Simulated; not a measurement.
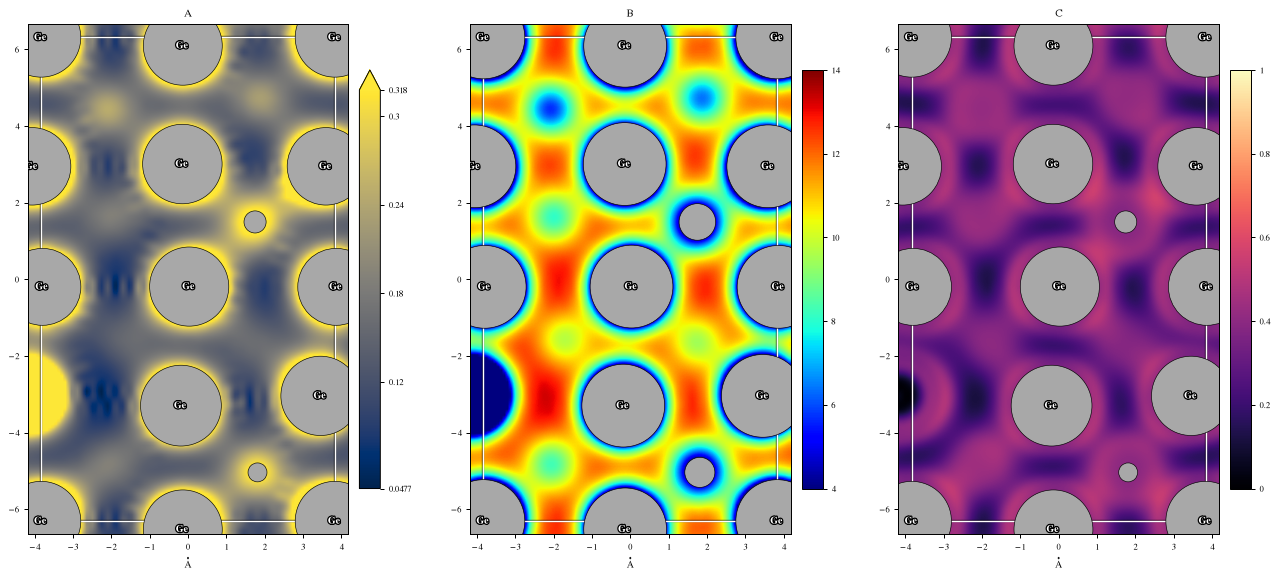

Ge: 3 fields on the (110) plane of the conventional cell, with unlabelled colour scales. Grey discs cover the atomic cores.

Space group P1; a cell that goes back to a database of computed crystals (as listed there, or changed since), not necessarily the ambient phase; not relaxed (largest force 0.9 eV/Å).

Level of theory: DFT PBEsol, scalar-relativistic, plane waves, PAW.

Match the panels to the quantities (electron localisation function, electrostatic potential energy of an electron and valence pseudo-density).

Answer. Panel A: valence pseudo-density. Panel B: electrostatic potential energy of an electron (low next to the atoms, rising into the space between them). Panel C: electron localisation function.

Run time: the PBEsol single point behind this (16 atoms in its input) took 5 min on 4 threads of Intel Xeon at 2.5 GHz (Skylake/Cascade Lake), with a peak memory of 3.3 GiB. The host was shared, and the program was a development build.
